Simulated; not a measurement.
```
Bi
1.0
     3.88228    0.00000    0.00000
     0.00000    3.88228    0.00000
     0.00000    0.00000    3.88228
Bi
2
Direct
  0.00000 0.00000 0.00000
  0.50000 0.50000 0.50000
```

Space group Im-3m; a cell that goes back to a database of computed crystals (as listed there, or changed since), not necessarily the ambient phase; computed without spin polarisation.

Level of theory: DFT LDA, scalar-relativistic, plane waves, PAW.

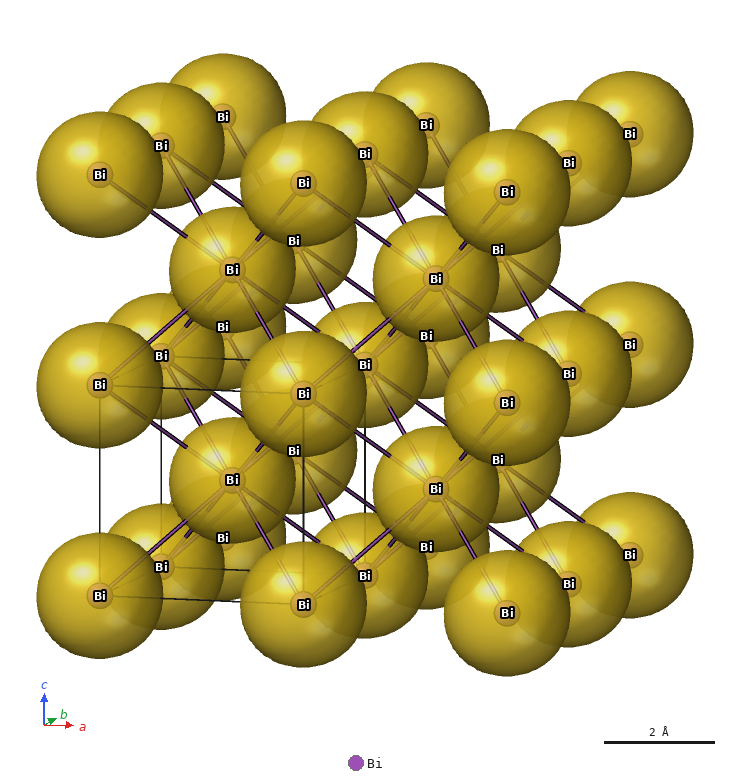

Bi. Isosurface of the valence pseudo-density at 0.4 e/Å³ (yellow), seen slightly off an axis. Sticks mark near contacts.

Core electrons are frozen (PAW), and the valence fields are smoothed inside the atomic spheres.

Q: Which contacts does the surface bridge?

A: At this value the density breaks into separate islands; it holds about 75 % of the electrons treated as valence (semicore included). It bridges none of the near contacts. It is pinched off along the sampled Bi–Bi (3.36 Å) contacts. On the grid the lowest density along these lines, outside the cores, is 0.17 e/Å³ (Bi–Bi, 3.36 Å).

Q: Does the calculation make it a metal, or give it a gap?

A: It is gapless in this calculation (a metal or semimetal).

Timing: the LDA single point behind this took 21 s (wall time) on one thread of Intel Xeon Platinum 8259CL (Skylake/Cascade Lake), with a peak memory of 0.4 GiB. Command: `dft run input.yaml --threads 1 --pin off --max-ram 2560MiB --backend cpu --events-out ev --progress --plain --runs-dir out`. The host was shared, so the time is rough. The program was a development build.
